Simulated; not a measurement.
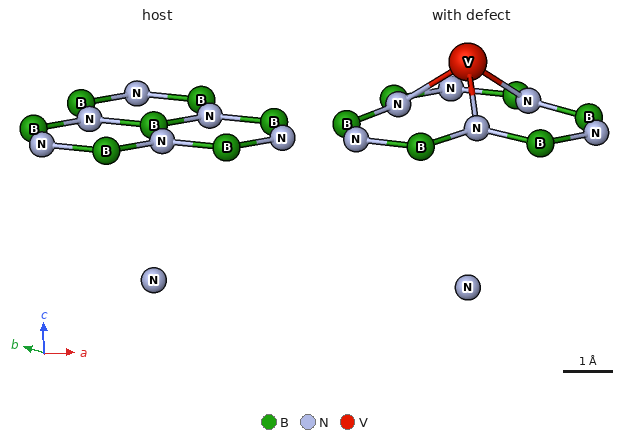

Left: perfect BN. Right: the same region with one point defect, after relaxing the atoms in a supercell of 32 sites. The picture is a ball-and-stick view of the atoms within 3.3 Å of one point, seen from a free direction.

Method: DFT PBE+D3(BJ), scalar-relativistic, plane waves, PAW. (plane-wave cutoff 420 eV; k-point mesh 2 × 2 × 2; occupations gaussian; smearing width 0.01 eV; mesh shifted by (0.5, 0.5, 0.5); collinear spin) The cell is small and the k-mesh coarse, so the numbers are rough. The axes drawn are those of the host's conventional cell.

> Which defect is it?

A boron atom is replaced by vanadium.

The charge state of the cell is 0.

> How does the lattice respond?

In the host the B atom has 3 N at 1.45 Å; the V atom ends with 3 N at 1.88 Å. Of the host's atoms, a nitrogen atom moves furthest from its site, by 0.32 Å. The V atom itself moves about 1.34 Å from where it was put, the exact value depending on how a shift of the host is counted. The cell's net moment is 2.00 μB.

Wall-clock times with 32 atoms in the input, where recorded: PBE+D3(BJ) single point, 1.3 s; PBE+D3(BJ) relaxation, 2.2 min. They ran on 4 threads of Intel Xeon Platinum 8259CL (Skylake/Cascade Lake). Each time covers all that its run computed. The machines were shared with other jobs. The program was a development build.
